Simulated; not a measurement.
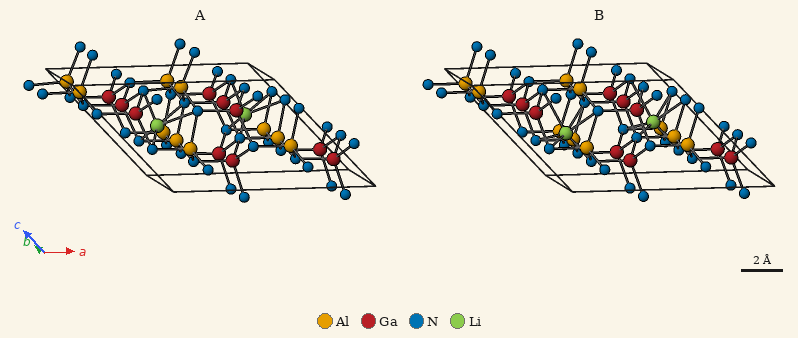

Two geometries of a defect cell of composition LiAl₄Ga₄N₈, drawn at one scale. One is the start of a relaxation, the other its converged end. Style: ball-and-stick. Shown: the larger cell on standard axes (2 times the calculation's cell) (origin shifted), from a free direction.

Method: DFT PBE, scalar-relativistic, plane waves, PAW. (plane-wave cutoff 420 eV; k-point mesh 2 × 2 × 2; occupations gaussian; smearing width 0.02 eV; mesh shifted by (0.5, 0.5, 0.5); collinear spin; atoms relaxed in a fixed cell; force threshold 0.02 eV/Å; at most 60 steps)

> Which of the two is the end point?

Structure A is the relaxed one. Case: Li interstitial, charge +0, atoms relaxed. The largest move is that of the Li atom, 0.63 Å roughly along [−1 0 3]. Largest moves by element: Li 0.63 Å, Al 0.14 Å, N 0.12 Å, Ga 0.11 Å. The lattice vectors keep their values. Among the contacts that change: Li–N 1.945 → 2.615 Å, Li–N 2.511 → 1.914 Å, Al–Li 1.814 → 2.327 Å, Ga–Li 2.776 → 2.353 Å. Near contacts open: Li–N (1.95 → 2.61 Å). Bond angles that change, for instance: Ga–N–Li 87.4° → 72.7°, Ga–N–Li 161.7° → 176.1°, Ga–N–Li 122.3° → 133.1°. Over 7 geometry steps the energy falls by 2.312 eV per cell of the calculation. The largest force component goes from 5.6 to 0.0035 eV/Å. The program noted that the starting moments weren't kept.

Limits of the set-up: the k-point mesh may be coarse for a cell with partly filled bands; the periodic images lie only 6.0 Å apart, so the values are limited by the cell's size.

Time and hardware: a run of the PBE relaxation behind this (17 atoms in its input) took 37 s (wall time) on 4 threads of Intel Xeon Platinum 8259CL (Skylake/Cascade Lake), with a peak memory of 0.69 GiB. Launch command: `dft run input.yaml --threads 4 --pin off --max-ram 8192MiB --backend cpu --events-out ev --progress --plain --runs-dir out`. The host was shared, and the program was a development build.
